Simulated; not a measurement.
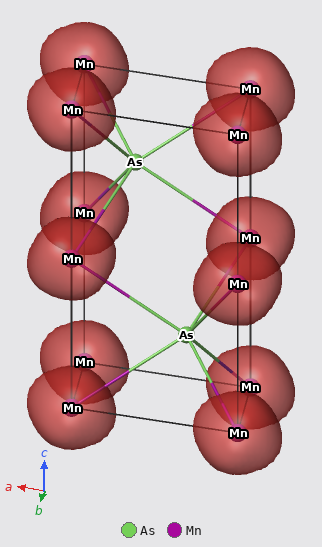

Figure. MnAs. Isosurface of the spin density (up minus down) at +0.3 e/Å³ (red), seen at an oblique angle. Sticks mark near contacts.

Space group P6₃/mmc; computed pressure about −3 GPa in this cell; spin-polarised.

Theory: Kohn-Sham DFT of a periodic cell, PBE, built-in PAW.

```yaml
crystal:
  lattice:
    - [3.71000, 0.00000, 0.00000]
    - [-1.85500, 3.21295, 0.00000]
    - [0.00000, 0.00000, 5.69100]
  atoms:
    - { symbol: As, position: [0.66667, 0.33333, 0.75000] }
    - { symbol: As, position: [0.33333, 0.66667, 0.25000] }
    - { symbol: Mn, position: [0.00000, 0.00000, 0.50000] }
    - { symbol: Mn, position: [0.00000, 0.00000, 0.00000] }
```

Describe the spin distribution.

Answer. The largest spin moments sit on Mn: +3.2 μB (×2) in one cell of 4 atoms, with smaller moments on other sites: As (up to −0.12 μB): parallel main moments (a ferromagnetic arrangement) in this solution. The cell of the calculation (4 atoms) carries 6.3 μB of net spin moment.

Time and hardware: the PBE single point behind this (4 atoms in its input) took 7 s on 2 threads of AMD EPYC 7R13 (Zen 3), with a peak memory of 0.52 GiB. The host was shared, and the program was a development build.
